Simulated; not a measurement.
Structure data:

```xyz
12
Lattice="5.0584 0.0000 0.0000 0.0000 5.0584 0.0000 0.0000 0.0000 5.2027" Properties=species:S:1:pos:R:3 pbc="T T T"
Hf    2.5292    0.2000    2.6013
Hf    0.0000    0.0000    0.0000
O     1.2646    1.2646    3.6219
O     1.2646    3.7938    4.1821
O     1.2646    3.7938    1.5808
O     1.2646    1.2646    1.0206
Hf    0.0000    2.7292    2.6013
Hf    2.5292    2.5292    0.0000
O     3.7938    3.7938    3.6219
O     3.7938    1.2646    4.1821
O     3.7938    1.2646    1.5808
O     3.7938    3.7938    1.0206
```

Work out the structure from the coordinates.

The material is HfO₂. Space group: C2 (No. 5). Lattice: base-centred monoclinic. Content of the cell: 4 Hf, 8 O (Z = 4). Numbers of contacts at bonding distance: Hf 8 and O 4. Some metal-metal contacts may not be counted.

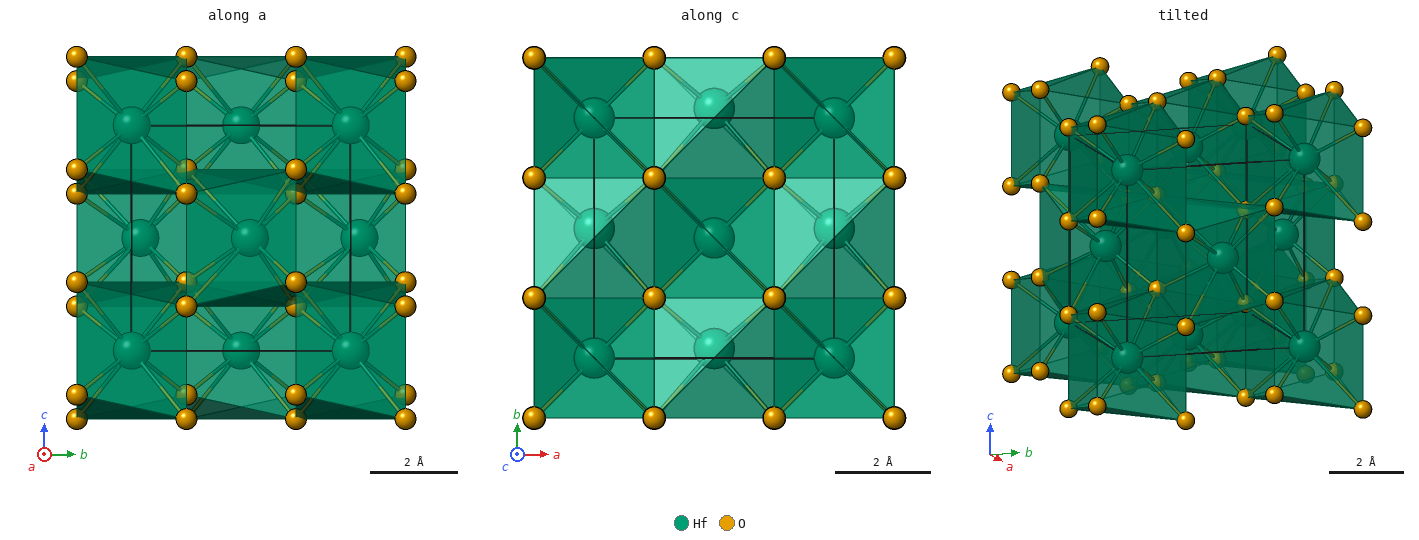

Structure drawing (polyhedral), viewed along the a axis, along the c axis and slightly off an axis. Thin lines show the conventional unit cell, with boundary atoms drawn in all their periodic places. Some neighbours outside the box are added.

Provenance: a structure listed in the Materials Project. The cell was then strained or its atoms displaced on purpose. It went into a calculation with the program.

At this level of theory the run's own cell isn't at rest (forces up to 2.4 eV/Å), so its distances can differ from those at equilibrium, the more so the softer the solid.

The r2SCAN single point behind this (6 atoms in its input) took 65 s of wall time on one thread of Intel Xeon at 2.5 GHz (Skylake/Cascade Lake), with a peak memory of 0.55 GiB. Command: `dft run input.yaml --threads 1 --pin off --max-ram 2560MiB --backend cpu --events-out ev --progress --plain --runs-dir out`. The host was shared, so the time is rough. The program was a development build.
